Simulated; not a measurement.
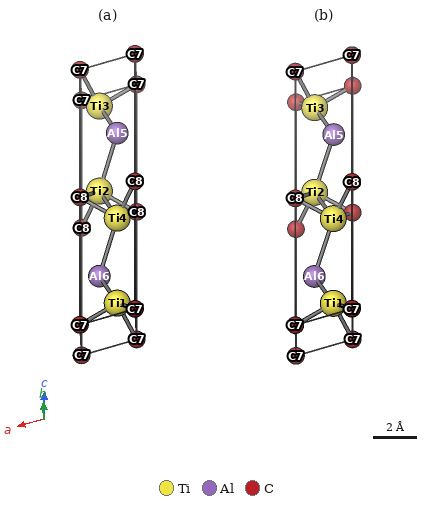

Left: crystalline Ti$_{2}$AlC (set up in P6_3/mmc). Right: the same structure after one change, at the same scale. Style: ball-and-stick. Shown: the cell of the calculation, from a free direction.

Level of theory: DFT PBEsol, scalar-relativistic, plane waves, PAW. Set-up: plane-wave cutoff 420 eV; k-point mesh 12 × 12 × 4; occupations gaussian; smearing width 0.1 eV; no spin polarisation.

Which change leads from the left to the right?

Uniaxial strain along a, +3.0 %, is applied. The b and c axes and the atoms are relaxed.

How do the computed properties respond?

The volume changes by +1.9 %, with a 3.038 → 3.129 Å (+3.0 %), b 3.038 → 3.051 Å (+0.4 %), c 13.637 → 13.560 Å (−0.6 %), γ 120.0° → 120.9°. The largest moves relative to the cell, 0.035 Å, are those of Al5 and Al6. Al6 goes along [1 2 0]. By element the largest moves are Al 0.035 Å, Ti 0.006 Å. C stays in place. Among the bonded contacts that change: Al–Al 3.038 → 3.047 to 3.129 Å, Ti–Ti 2.870 → 2.843 to 2.882 Å, C–Ti 2.089 → 2.081 to 2.115 Å, Al–Ti 2.871 → 2.877 Å. The space group (tolerance 0.01 Å) goes from P6_3/mmc (No. 194) to Cmcm (No. 63). Energy change: +10.9 meV per atom. The pressure goes from 0.0 to −2.7 GPa. The principal stresses (compression positive) are −8.3 GPa along a and 0.1 GPa across it.

Wall-clock times with 8 atoms in the input, where recorded: PBEsol single point, 3.4 s on 2 threads of Intel Xeon 6975P-C (Granite Rapids); PBEsol cell relaxation, 4.7 min on 2 threads of Intel Xeon at 2.5 GHz (Skylake/Cascade Lake). Each time covers all that its run computed. The hosts were shared with other jobs. The program was a development build.
